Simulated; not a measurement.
**Mg$_{2}$Si: geometry relaxation (part 3 of 3)**

The same run, continued: Mg$_{2}$Si (slab, 18 atoms in the cell); DFT PBE+D3(BJ), scalar-relativistic, plane waves, PAW, no spin polarisation; cutoff 420 eV, 2×3×1 k-mesh, Gaussian smearing of 0.05 eV. The structure derives from an entry of the Crystallography Open Database. The input holds or restrains some coordinates. It belongs to a series of runs on one base structure; here: clean slab, lower planes held.

## Trajectory as extended XYZ, continued
```
18
Lattice="8.8723 0.0000 0.0000 0.0000 6.2737 0.0000 0.0000 0.0000 20.4362" Properties=species:S:1:pos:R:3:forces:R:3 step=2 energy=-26900.42379
Mg    4.4362    4.7052    8.0000    0.0000  -0.5415   0.2348
Mg    0.0000    4.7052    8.0000    0.0000  -0.5415   0.2348
Mg    4.4362    1.5684    8.0000    0.0000   0.5415   0.2348
Mg    0.0000    1.5684    8.0000    0.0000   0.5415   0.2348
Si    2.2181    3.1368    8.0000    0.0000   0.0000  -0.1928
Si    6.6542    3.1368    8.0000    0.0000   0.0000  -0.1928
Mg    6.6542    1.7011   10.3005    0.0000  -0.3716  -0.0726
Mg    2.2181    1.7011   10.3005    0.0000  -0.3716  -0.0726
Mg    6.6542    4.5726   10.3005    0.0000   0.3716  -0.0726
Mg    2.2181    4.5726   10.3005    0.0000   0.3716  -0.0726
Si    4.4362    0.0000   10.2887    0.0000   0.0000   0.0439
Si    0.0000    0.0000   10.2887    0.0000   0.0000   0.0439
Mg    0.0000    4.5572   12.4868    0.0000   0.3544  -0.1365
Mg    4.4362    4.5572   12.4868    0.0000   0.3544  -0.1365
Mg    0.0000    1.7164   12.4868    0.0000  -0.3544  -0.1365
Mg    4.4362    1.7164   12.4868    0.0000  -0.3544  -0.1365
Si    6.6542    3.1368   12.6302    0.0000   0.0000   0.0964
Si    2.2181    3.1368   12.6302    0.0000   0.0000   0.0964
18
Lattice="8.8723 0.0000 0.0000 0.0000 6.2737 0.0000 0.0000 0.0000 20.4362" Properties=species:S:1:pos:R:3:forces:R:3 step=3 energy=-26900.51099
Mg    4.4362    4.7052    8.0000    0.0000  -0.5283   0.1141
Mg    0.0000    4.7052    8.0000    0.0000  -0.5283   0.1141
Mg    4.4362    1.5684    8.0000    0.0000   0.5283   0.1141
Mg    0.0000    1.5684    8.0000    0.0000   0.5283   0.1141
Si    2.2181    3.1368    8.0000    0.0000   0.0000  -0.2250
Si    6.6542    3.1368    8.0000    0.0000   0.0000  -0.2250
Mg    6.6542    1.6432   10.2642    0.0000  -0.0036  -0.0338
Mg    2.2181    1.6432   10.2642    0.0000  -0.0036  -0.0338
Mg    6.6542    4.6305   10.2642    0.0000   0.0036  -0.0338
Mg    2.2181    4.6305   10.2642    0.0000   0.0036  -0.0338
Si    4.4362    0.0000   10.2553    0.0000   0.0000   0.0092
Si    0.0000    0.0000   10.2553    0.0000   0.0000   0.0092
Mg    0.0000    4.6017   12.4305    0.0000   0.0265  -0.0060
Mg    4.4362    4.6017   12.4305    0.0000   0.0265  -0.0060
Mg    0.0000    1.6719   12.4305    0.0000  -0.0265  -0.0060
Mg    4.4362    1.6719   12.4305    0.0000  -0.0265  -0.0060
Si    6.6542    3.1368   12.5668    0.0000   0.0000   0.0667
Si    2.2181    3.1368   12.5668    0.0000   0.0000   0.0667
18
Lattice="8.8723 0.0000 0.0000 0.0000 6.2737 0.0000 0.0000 0.0000 20.4362" Properties=species:S:1:pos:R:3:forces:R:3 step=4 energy=-26900.51220
Mg    4.4362    4.7052    8.0000    0.0000  -0.5258   0.1142
Mg    0.0000    4.7052    8.0000    0.0000  -0.5258   0.1142
Mg    4.4362    1.5684    8.0000    0.0000   0.5258   0.1142
Mg    0.0000    1.5684    8.0000    0.0000   0.5258   0.1142
Si    2.2181    3.1368    8.0000    0.0000   0.0000  -0.2283
Si    6.6542    3.1368    8.0000    0.0000   0.0000  -0.2283
Mg    6.6542    1.6445   10.2633    0.0000  -0.0055  -0.0110
Mg    2.2181    1.6445   10.2633    0.0000  -0.0055  -0.0110
Mg    6.6542    4.6291   10.2633    0.0000   0.0055  -0.0110
Mg    2.2181    4.6291   10.2633    0.0000   0.0055  -0.0110
Si    4.4362    0.0000   10.2559    0.0000   0.0000   0.0039
Si    0.0000    0.0000   10.2559    0.0000   0.0000   0.0039
Mg    0.0000    4.6060   12.4329    0.0000  -0.0019  -0.0033
Mg    4.4362    4.6060   12.4329    0.0000  -0.0019  -0.0033
Mg    0.0000    1.6677   12.4329    0.0000   0.0019  -0.0033
Mg    4.4362    1.6677   12.4329    0.0000   0.0019  -0.0033
Si    6.6542    3.1368   12.5776    0.0000   0.0000   0.0246
Si    2.2181    3.1368   12.5776    0.0000   0.0000   0.0246
```

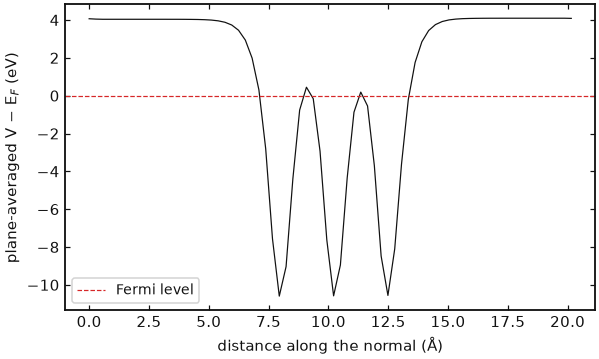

*Plane average of the electrostatic potential energy of an electron across the cell, from the Fermi level.*

The vacuum level lies 4.09 eV above the Fermi level on the upper side and 4.04 eV on the lower.

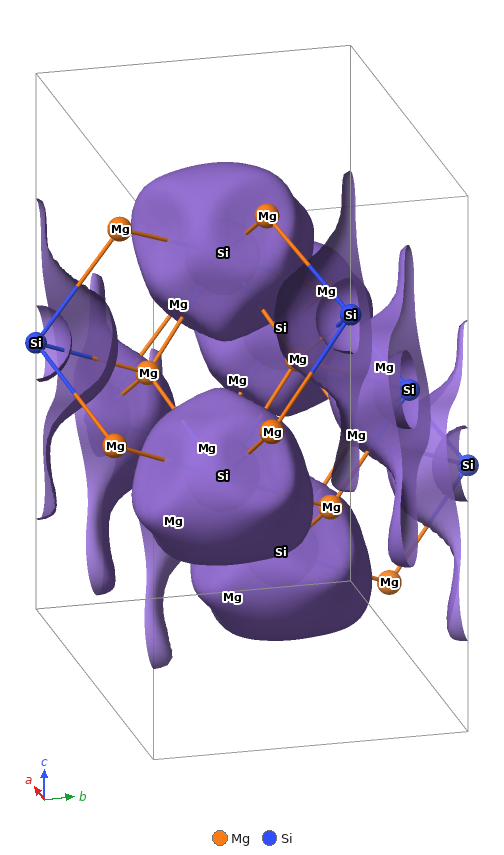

*Isosurface of the electron localisation function at 0.65 (purple), seen at an oblique angle. Only the valence region is drawn (cores and ρ < 0.01 e/Å³ removed). Sticks mark near contacts.*

Values along some short contacts: Mg–Si (2.66 Å): the ELF is about 0.80 at the midpoint (a polar contact without a shared pair, in a metal). Mg–Si (2.71 Å): the ELF is about 0.75 at the midpoint; a polar contact without a shared pair, in a metal. The plotted fields are those of the smooth pseudo-waves, so they aren't physical inside the PAW spheres.

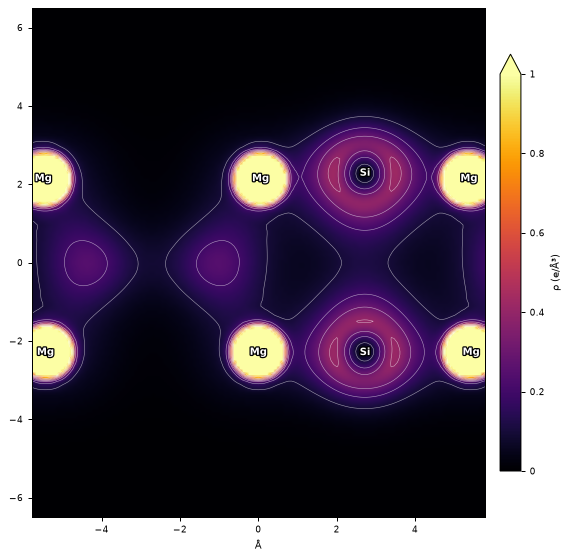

*Valence charge density (pseudo) on the (110) plane of the calculation cell, a cut from vacuum to vacuum.*

Mg–Si (2.66 Å): the density is about 0.26 e/Å³ at the midpoint. Mg–Si (2.72 Å): the density is about 0.24 e/Å³ at the midpoint. The density dies away to nearly zero in the vacuum.

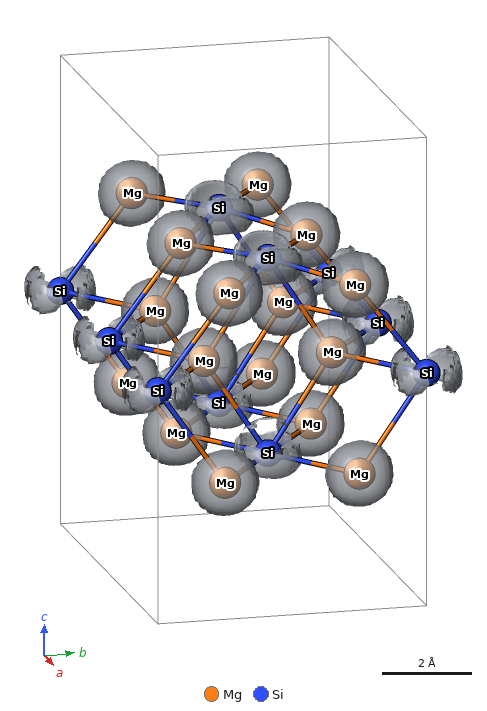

*Isosurface of the valence charge density (pseudo) at 0.4 e/Å³ (grey), seen slightly off an axis. Sticks mark near contacts.*

At this value the density breaks into separate islands; it holds about 65 % of the electrons treated as valence (semicore included). It is pinched off along the Mg–Si (2.66 Å), Mg–Si (2.71 Å) and Mg–Si (2.75 Å) contacts. On the grid the lowest density along these lines, outside the cores, is 0.2 e/Å³ (Mg–Si, 2.66 Å), 0.18 e/Å³ (Mg–Si, 2.71 Å) and 0.18 e/Å³ (Mg–Si, 2.75 Å).

The run was set up as follows.

## Input file
```yaml
crystal:
  lattice:
    - [8.8723031321, 0.0, 0.0]
    - [0.0, 6.2736657095, 0.0]
    - [0.0, 0.0, 20.4361515661]
  atoms:
    - { symbol: Mg, position: [0.5, 0.75, 0.391463137] }
    - { symbol: Mg, position: [0.0, 0.75, 0.391463137] }
    - { symbol: Mg, position: [0.5, 0.25, 0.391463137] }
    - { symbol: Mg, position: [0.0, 0.25, 0.391463137] }
    - { symbol: Si, position: [0.25, 0.5, 0.391463137] }
    - { symbol: Si, position: [0.75, 0.5, 0.391463137] }
    - { symbol: Mg, position: [0.75, 0.25, 0.5] }
    - { symbol: Mg, position: [0.25, 0.25, 0.5] }
    - { symbol: Mg, position: [0.75, 0.75, 0.5] }
    - { symbol: Mg, position: [0.25, 0.75, 0.5] }
    - { symbol: Si, position: [0.5, 0.0, 0.5] }
    - { symbol: Si, position: [0.0, 0.0, 0.5] }
    - { symbol: Mg, position: [0.0, 0.75, 0.608536863] }
    - { symbol: Mg, position: [0.5, 0.75, 0.608536863] }
    - { symbol: Mg, position: [0.0, 0.25, 0.608536863] }
    - { symbol: Mg, position: [0.5, 0.25, 0.608536863] }
    - { symbol: Si, position: [0.75, 0.5, 0.608536863] }
    - { symbol: Si, position: [0.25, 0.5, 0.608536863] }
basis:
  ecutwfc: 420
kpoints:
  mp_grid: { grid: [2, 3, 1] }
hamiltonian:
  xc: pbe
  dispersion: d3bj
scf:
  occupations: { method: gaussian, width: 0.05 }
output:
  forces: true
  eigenvalues: true
  write_density: true
  write_potential: true
  elf: true
  volumetric_format: npy
relax:
  adjacent_minimum: "off"
  f_tol: 0.03
  max_steps: 70
  constraints: [{ sites: [0, 1, 2, 3, 4, 5] }]
efield:
  axis: 3
  dipole_correction: true
  ramp_width: 0.04
```

Launched with:
```bash
dft run input.yaml --threads 4 --pin off --max-ram 12288MiB --backend cpu --events-out ev --progress --plain --runs-dir out
```

## Summary

| quantity | value |
| --- | --- |
| outcome | converged under the restraints of the input |
| electrons treated | 144 |
| free energy | −26900.5122 eV |
| work function, top face | 4.09 eV |
| work function, bottom face | 4.04 eV |
| Fermi energy | −0.675 eV |
| gap on the k-point mesh | none (metallic) |
| final volume | 1137.51 Å³ |
| work function (upper face) | 4.09 eV |
| largest force (length of the vector) at the end, held atoms and coordinates included | 0.538 eV/Å |
| hardware | 4 threads of AMD EPYC (Zen 5), 16 GiB of memory available, shared host |
| wall time | 18 s (CPU time 59 s) |
| peak memory | 1.8 GiB |

The program warns: the exchange-correlation potential is rough where the density is thin.
